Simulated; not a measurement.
Read the following structure.

```
C
1.0
     2.45617    0.00000    0.00000
    -1.22809    2.12711    0.00000
     0.00000    0.00000    8.52380
C
2
Direct
  0.33333 0.66667 0.50528
  0.66667 0.33333 0.49472
```

Question: What does this file describe?

Answer: The element is carbon. The cell holds two atoms. C is coordinated by three C in a trigonal planar arrangement at 1.42 Å. The contacts within bonding distance build C layers parallel to (001).

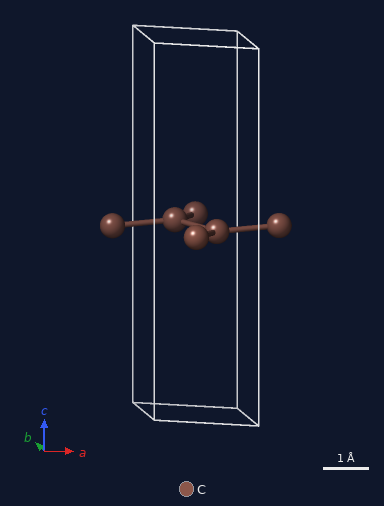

Ball-and-stick representation of a periodic structure, projected slightly off an axis. The simulation cell is drawn as a box. Atoms just outside the outline that bond to atoms inside are added. Colours: carbon brown.

The initial geometry was a structure listed in the Materials Project. The cell was then strained or its atoms displaced on purpose. It was run through an electronic-structure code as a DFT input.

At this level of theory the cell isn't at rest (forces up to 1.5 eV/Å), so its distances can differ from those at equilibrium, the more so the softer the solid.

Cost: the PBEsol single point behind this (2 atoms in its input) took 7.8 s on one thread (processor not recorded). Command: `dft run input.yaml --threads 1 --pin off --max-ram 1331MiB --backend cpu --events-out ev --progress --plain --runs-dir out`. The program was a development build.
